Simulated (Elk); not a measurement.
Cell and atoms:

```
Li Br
1.0
     5.54335    0.00000    0.00000
     0.00000    5.54335    0.00000
     0.00000    0.00000    5.54335
Li Br
4 4
Direct
  0.00000 0.00000 0.00000
  0.00000 0.50000 0.50000
  0.50000 0.00000 0.50000
  0.50000 0.50000 0.00000
  0.50000 0.00000 0.00000
  0.50000 0.50000 0.50000
  0.00000 0.00000 0.50000
  0.00000 0.50000 0.00000
```

Characterise the structure given above.

Answer. The solid is LiBr. It is face-centred cubic, space group Fm-3m (No. 225). Its structure type: rock salt (NaCl type). Cell content 4 Li, 4 Br; Z = 4. Each Li has six Br in an octahedral arrangement at 2.77 Å. Each Br has six Li in an octahedral arrangement at 2.77 Å. The bonds build a three-dimensional framework.

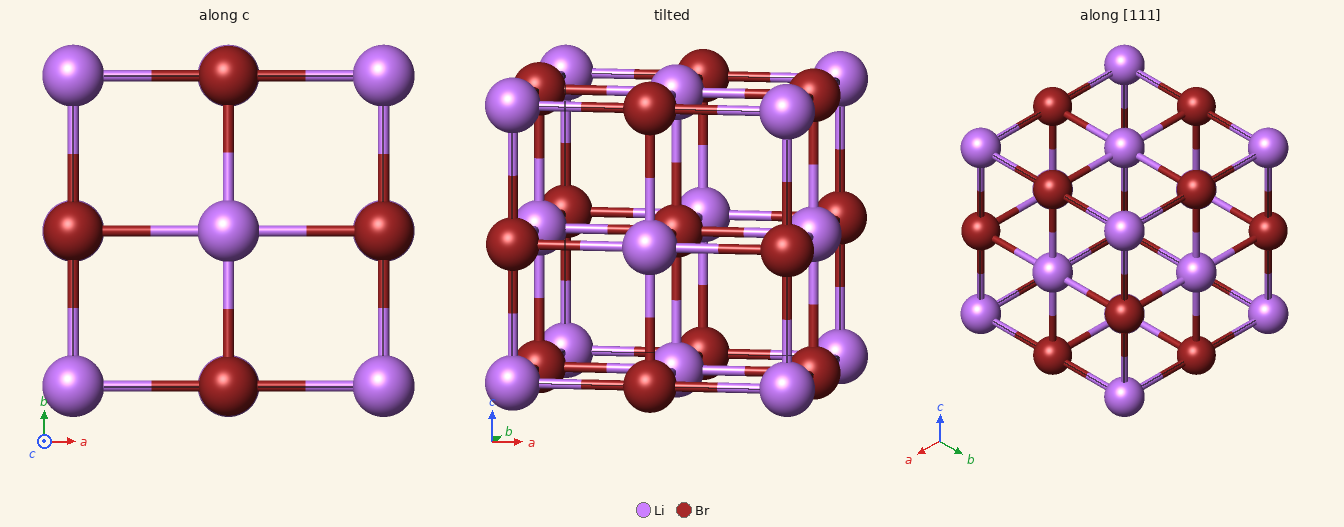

View along the c axis, slightly off an axis and along [111], drawn as a ball-and-stick model. The parallelepiped is the conventional unit cell.

Origin of the cell: a structure as deposited in the Crystallography Open Database. The cell was then strained or its atoms displaced on purpose. It was run through Elk as a DFT input.

The Elk run behind this (2 atoms in its input) needed 39 s (wall time) on one thread (processor not recorded).
